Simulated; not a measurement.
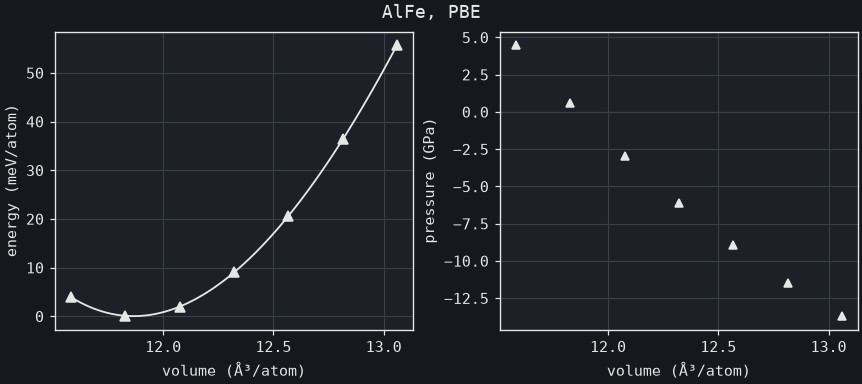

The plot gives the computed energy and pressure against volume for AlFe, space group Pm-3m (No. 221).

Cell as given: a = 2.910 Å, b = 2.910 Å, c = 2.910 Å, α = 90.00°, β = 90.00°, γ = 90.00°; 2 atoms.

Computed with an electronic-structure code: plane-wave DFT, collinear spins; energies at scaled volumes of the given cell, shape and fractions fixed, counted from the fit's minimum, third-order Birch-Murnaghan fit. Level: PBE, collinear spin.

- k mesh: 9×9×9
- occupations: Fermi–Dirac
- smearing width: 0.05 eV
- potentials: built-in PAW
- wave cutoff: 420 eV
- density cutoff: 1680 eV

Tabulate the plotted points.

```
volume (Å³/atom)  energy (meV/atom)  pressure (GPa)
           11.58               3.89            4.48
           11.83               0.07            0.56
           12.07               1.96           -2.96
           12.32               8.98           -6.11
           12.57              20.59           -8.93
           12.81              36.31          -11.46
           13.06              55.71          -13.71
```

A run of the PBE equation of state behind this (2 atoms in its input) took 20 s on one thread of Intel Xeon at 2.3 GHz. The host was shared, so the time is rough. The program was a development build.
